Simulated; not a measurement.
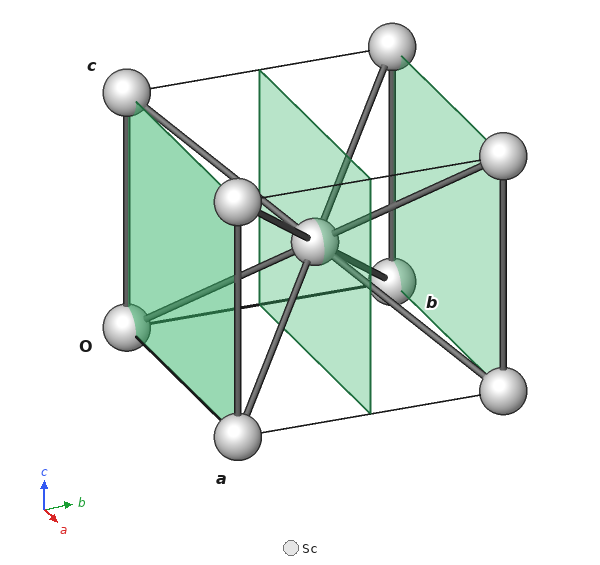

For Sc, the input geometry of an electronic-structure calculation (not necessarily at equilibrium): every member of one family of equally spaced planes, hx + ky + lz = a whole number, that cuts the unit cell is shaded (one member passes through the origin O). All values are computed from the atomic coordinates in the standard setting (tolerance 0.002 Å).

a = 3.834 Å, b = 3.834 Å, c = 3.435 Å, α = 90.00°, β = 90.00°, γ = 90.00°.

**Which (hkl) family is drawn?**

(0 2 0); the opposite sign names the same planes. The member next to the origin meets the axes a never, b at 1/2, c never.

**What is the spacing?**

d = 1.917 Å.

**Which atoms of the cell lie in these planes (within 0.03 Å)?**

all 2 Sc.

**The space group is No. 139, I4/mmm. How many reflections hkl are equivalent to this one (itself included), and does it occur?**

4 reflections are equivalent in the Laue class 4/mmm. The space group allows the reflection.

Cost: the r2SCAN single point behind this took 27 s of wall time on one thread (processor not recorded). The program was a development build.
